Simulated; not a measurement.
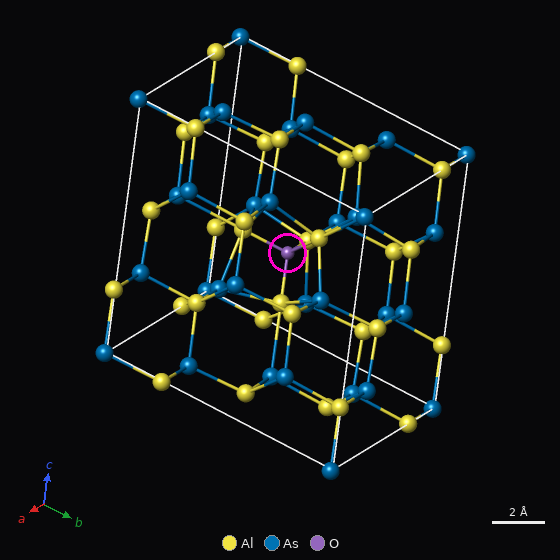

Shown here is a ball-and-stick view of the crystal, taken slightly off an axis. The edges of the supercell are marked. The host is AlAs, in a cell of 32 sites, and the cell is neutral. A ring marks the defect's site.

**Which defect is modelled here, and what are its neighbours?**

An interstitial oxygen atom. It is bonded to four Al in a tetrahedral arrangement at about 2.0 Å.

The atoms were relaxed in the host's cell with the program, DFT PBE, scalar-relativistic, plane waves, PAW.

Run time: a run of the PBE relaxation behind this took 48 s of wall time on 4 threads of Intel Xeon Platinum 8488C (Sapphire Rapids). Shared machine; development build.
